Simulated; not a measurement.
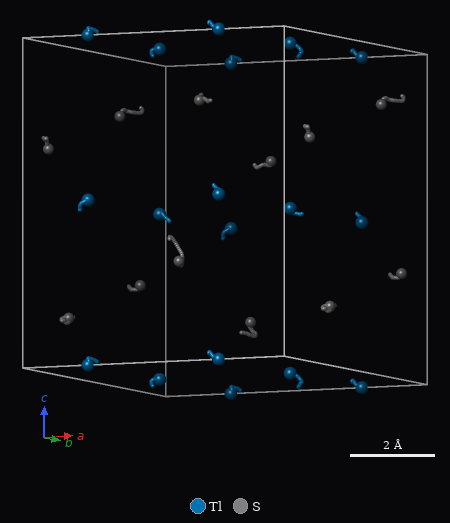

A Born-Oppenheimer molecular dynamics run of a 16-atom cell of TlS (set up in I4/mcm), 105 fs long. Dots mark each atom's position at evenly spaced times, in the colour of its element; spheres stand at the starting positions. Seen from a free direction in the simulation cell.

All numbers below come from DFT PBE, scalar-relativistic, plane waves, PAW. Run with plane-wave cutoff 420 eV; k-point mesh 2 × 2 × 2; Fermi-Dirac smearing 0.129 eV; volume 1.05 times that of the reference crystal; Langevin thermostat (NVT); set temperature 1500 K; time step 3 fs; friction 0.02 per fs.

### How do the atoms move?

In the second half of the run the atoms are, in the root-mean-square, this far from where they began (common drift taken out): S 0.40 Å, Tl 0.26 Å. The run lasts only 105 fs, too short to tell vibration from diffusion. The mean temperature in the second half is 1472 K (standard deviation 266 K). The potential energy is still drifting at the end, so the run hasn't reached equilibrium. The potential energy in the second half lies on average 89.7 meV per atom above the first frame. The mean pressure there is 2.1 GPa.

Timing: the PBE dynamics run behind this (16 atoms in its input) took 4.2 min on 4 threads (processor not recorded). Launch command: `dft run input.yaml --threads 4 --pin off --max-ram 5120MiB --backend cpu --events-out ev --progress --plain --runs-dir out`. The program was a development build.
